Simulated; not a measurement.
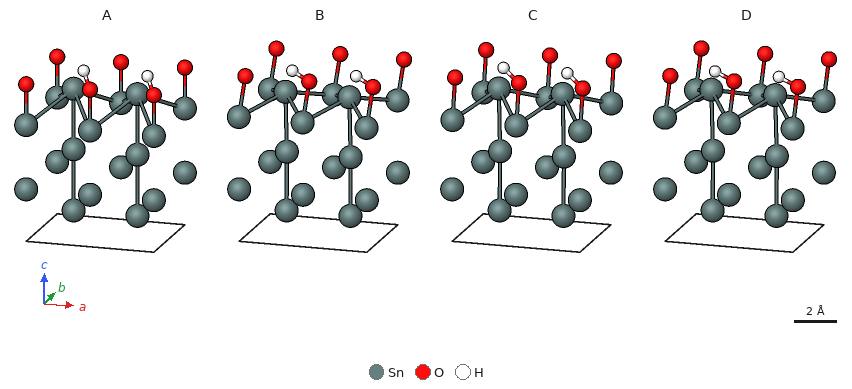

4 geometries from one constrained relaxation of a slab of composition Sn5HO (cut from the I4/mmm phase), in shuffled order. A ball-and-stick model of the 2 × 1 repeat of the cell, outlined in the plane, without the vacuum, seen slightly off an axis.

Case: OH put over a Sn atom of a lower plane. The slab is the (1 0 0) face of Sn with OH on it. 2 atoms are held fixed.

These are results of an electronic-structure code, DFT PBEsol, scalar-relativistic, plane waves, PAW, not measurements. (plane-wave cutoff 420 eV; k-point mesh 9 × 6 × 1; occupations gaussian; smearing width 0.1 eV; no spin polarisation; dipole correction; atoms relaxed in a fixed cell; force threshold 0.03 eV/Å; at most 70 steps)

Put them in the order of the run, from the start to the converged end.

A, C, D, B. They are steps 0, 2, 3, 7, at +0.450 eV per cell of the calculation, +0.210 eV per cell of the calculation, +0.114 eV per cell of the calculation relative to the last. The O atom moves most: 0.54 Å at 36° to the normal (+c side). Largest moves by element: O 0.54 Å, Sn 0.40 Å, H 0.23 Å. The cell stays as it was. Near-neighbour distances that change, for instance: Sn–Sn 3.265 → 3.069 Å, Sn–Sn 3.265 → 3.110 Å, Sn–Sn 3.080 → 2.956 Å, O–Sn 2.053 → 2.110 Å. Among the angles between lasting bonds that change: Sn–O–H 155.6° → 109.9°, Sn–Sn–Sn 134.1° → 153.4°, Sn–Sn–O 67.0° → 81.8°. Over 7 geometry steps the energy falls by 0.450 eV per cell of the calculation. The largest force component left free by the constraints goes from 0.94 to 0.016 eV/Å.

Limits of the set-up: the cell has an odd number of electrons but was run without spin polarisation; the periodic images lie only 3.2 Å apart, so the values are limited by the cell's size.

Timing: the PBEsol relaxation behind this (7 atoms in its input) took 1.8 min of wall time on 2 threads of Intel Xeon Platinum 8559C (Emerald Rapids), with a peak memory of 0.89 GiB. Launch command: `dft run input.yaml --threads 2 --pin off --max-ram 5120MiB --backend cpu --events-out ev --progress --plain --runs-dir out`. The host was shared, and the program was a development build.
